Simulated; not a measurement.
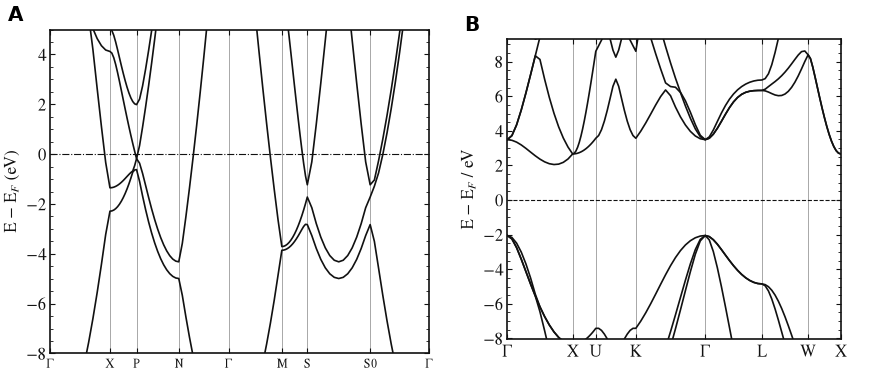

Two computed band structures (energies from the Fermi level, put mid-gap where there is a gap).

> Match each plot to its system.
1. C, space group Fd-3m (No. 227), 2 atoms in the cell; LDA, the program
2. Ga, space group I4/mmm (No. 139), 1 atom in the cell; PBE, the program

A is 2 (Ga: metal, path Γ–X–P–N–Γ–M–S–S0–Γ); B is 1 (C: gap 4.1 eV, path Γ–X–U–K–Γ–L–W–X).

Time and hardware: of two timed runs behind this, the shorter took 18 s of wall time and the longer 21 s, on one thread of Arm Neoverse V1 or Arm Neoverse V2. The hosts were shared with other jobs. The program was a development build.
